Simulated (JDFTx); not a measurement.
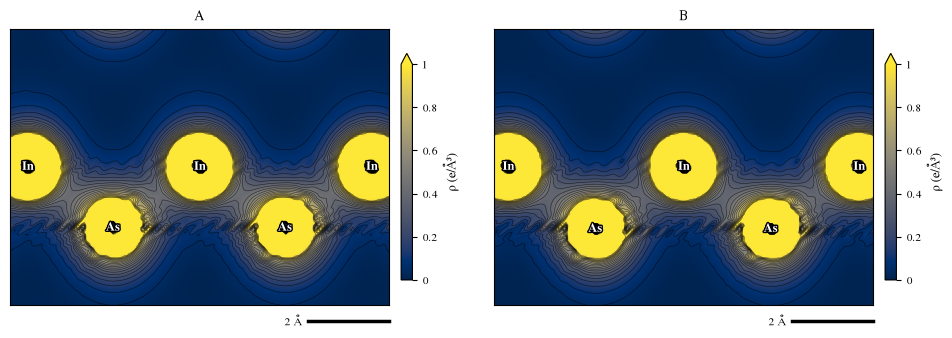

InAs. The valence charge density (pseudo) of two cells that differ in size, on the (011̄) plane of each (indices in the axes of the calculation cell), at one length scale and on one colour scale; one has 27.5 and the other 29.1 Å³ an atom.

Space group F-43m.

Theory: Kohn-Sham DFT of a periodic cell, PBEsol, PseudoDojo-SR-PBEsol-0.4.1-standard (JDFTx 1.7.0 (patched build)).

Question: Which panel shows the smaller cell, and what does the compression change?

Answer: Panel A is the smaller cell, by 6 % in volume. From the larger cell to the smaller, the shortest In–As contact goes from 2.66 to 2.61 Å, and the density at its midpoint from 0.4 to 0.43 e/Å³; the pressure goes from −1.6 to 1.6 GPa.

Cost: of two timed runs behind this (PBEsol equation of state), the shorter needed 2.8 min of wall time and the longer 2.9 min, on one thread of Intel Xeon Platinum 8259CL (Skylake/Cascade Lake). Shared hosts.
